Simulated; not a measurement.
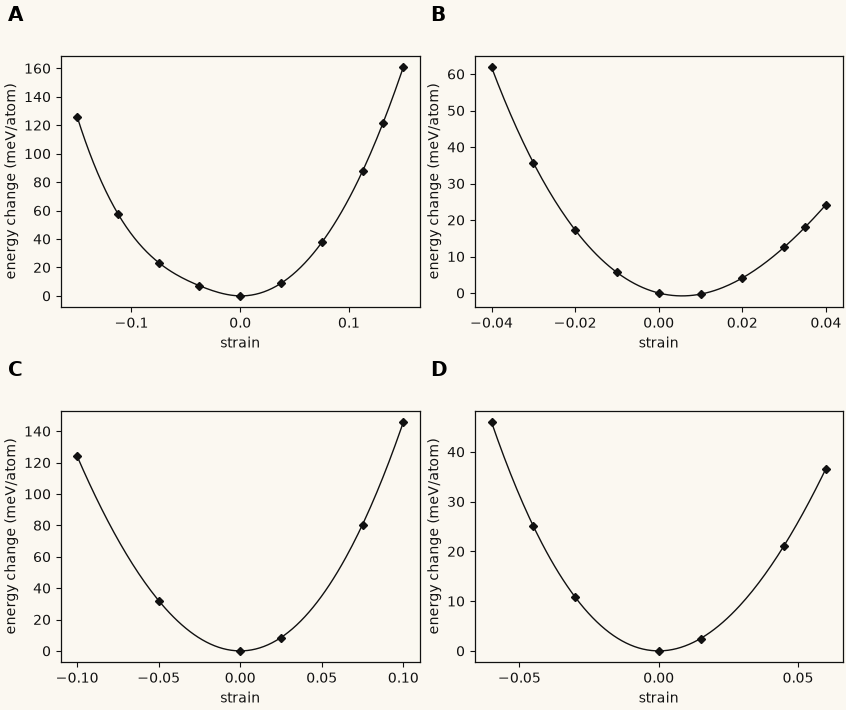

Each panel shows the energy change against strain for one of these solids: Hf₃N₄, R-3m (No. 166), 11.8 Å³/atom, strain pattern [0, 0, 1, 0, 0, 0]; ScAl, Cmcm (No. 63), 19.7 Å³/atom, strain pattern [1, -1, 0, 0, 0, 0]; Ta, Fm-3m (No. 225), 18.2 Å³/atom, strain pattern [0, 0, 1, 0, 0, 0]; TaN, Fm-3m (No. 225), 10.3 Å³/atom, strain pattern [1, 0, 0, 0, 0, 0].

Calculation: homogeneous strain of a crystal along one Voigt pattern with engineering shear, fractional coordinates fixed, by plane-wave density functional theory with PAW datasets, free energies less that of the undisturbed cell, pressure positive in compression; scalar-relativistic. Level: PBEsol, no spin polarisation.

Question: Match the panels to the solids.

Answer: A is Ta (energy change from 0 meV/atom to 161 meV/atom); B is TaN (energy change from −0.31 meV/atom to 61.90 meV/atom); C is ScAl (energy change from 0 meV/atom to 146 meV/atom); D is Hf₃N₄ (energy change from 0.00 meV/atom to 45.97 meV/atom).

For TaN, limits of the calculation: reference crystal is not relaxed.

Timing: 33 of the runs behind this (PBEsol single point) needed 3.1 to 72 s of wall time each (median 24 s), on 1 to 2 threads of various AMD EPYC, Arm Neoverse and Intel Xeon processors. The hosts were shared, so the times are rough. The program was a development build.
